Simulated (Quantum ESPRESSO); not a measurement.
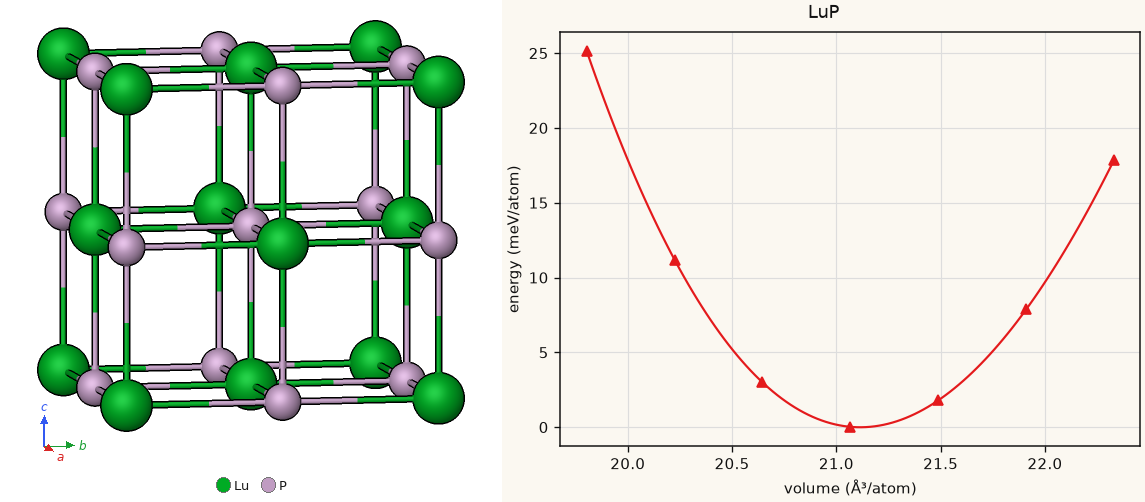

Plotted: energy against volume for LuP, space group Fm-3m (No. 225). The conventional cell is drawn beside the plot.

The given structure:
```cif
data_structure
_symmetry_space_group_name_H-M 'P 1'
_symmetry_Int_Tables_number 1
_cell_length_a 3.9059
_cell_length_b 3.9059
_cell_length_c 3.9059
_cell_angle_alpha 60.000
_cell_angle_beta 60.000
_cell_angle_gamma 60.000
_cell_volume 42.13
loop_
_atom_site_label
_atom_site_type_symbol
_atom_site_fract_x
_atom_site_fract_y
_atom_site_fract_z
_atom_site_occupancy
Lu1 Lu 0.00000 0.00000 0.00000 1
P1 P 0.50000 0.50000 0.50000 1
```

Method: plane-wave DFT, no spin polarisation; energies at scaled volumes of the given cell, shape and fractions fixed, counted from the fit's minimum, third-order Birch-Murnaghan fit (Quantum ESPRESSO 7.5). Level: PBE.

k mesh 8×8×8; occupations Fermi–Dirac; smearing width 0.05 eV; potentials SSSP 1.3 efficiency PBE; wave cutoff 748.3 eV; density cutoff 5987 eV.

This calculation gives: equilibrium volume 21.11 Å³/atom and bulk modulus 89.3 GPa.

Now P is replaced by Te on all its sites, which gives LuTe in the same structure. The second calculation uses k mesh 8×8×8. What happens?

The equilibrium volume rises from 21.11 to 27.70 Å³/atom (+31 %) and the bulk modulus falls from 89.3 to 63.6 GPa (−29 %).

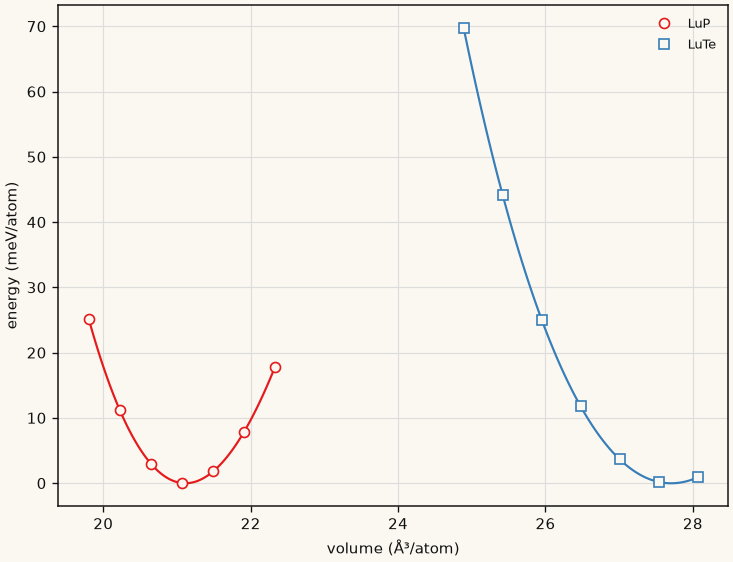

The two results together.

V0 and the bulk modulus come from third-order Birch–Murnaghan fits.

Cost: of two timed runs behind this (PBE equation of state; inputs of 2 atoms), the shorter took 4.9 min of wall time and the longer 7.7 min, on one thread of Arm Neoverse V1 or Intel Xeon 6975P-C (Granite Rapids). Launch command: `OMP_NUM_THREADS=1 pw.x -in pw.in > pw.out`. The hosts were shared with other jobs, which can slow a run.
